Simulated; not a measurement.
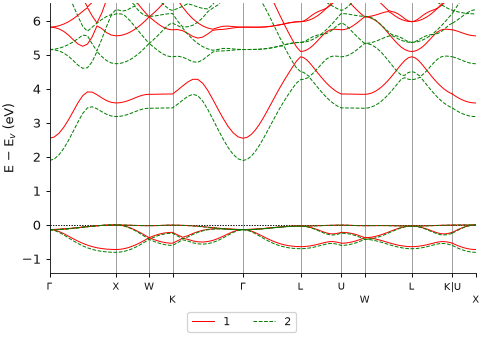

Band structures of antifluorite-type K$_{2}$Se, space group Fm-3m (No. 225), 3 atoms in the primitive cell (cubic a = 7.676 Å), by two methods on the same cell. Each is counted from its own valence-band top.

Question: Which curve is which? The methods: LDA, r2SCAN.

Answer: 1 is r2SCAN; 2 is LDA. r2SCAN gives a gap of 2.55 eV along the path and LDA gives a gap of 1.90 eV along the path.

Settings. r2SCAN: built-in PAW, no spin polarisation, no spin-orbit coupling, 6×6×6 k mesh, 500 eV cutoff, Fermi-Dirac smearing of 0.05 eV. LDA: built-in PAW, no spin polarisation, no spin-orbit coupling, 6×6×6 k mesh, 420 eV cutoff, Fermi-Dirac smearing of 0.05 eV.

Bands are joined in order of energy. Spin-orbit coupling is left out, which matters for Se. The PAW data sets were made with another functional. LDA, GGA and most meta-GGA functionals understate gaps.

Timing: of two timed runs behind this (inputs of 3 atoms), the shorter needed 12 s of wall time and the longer 16 s, on 1 to 2 threads of Intel Xeon Platinum 8375C (Ice Lake) or Intel Xeon at 2.3 GHz. The hosts were shared, so the times are rough. The program was a development build.
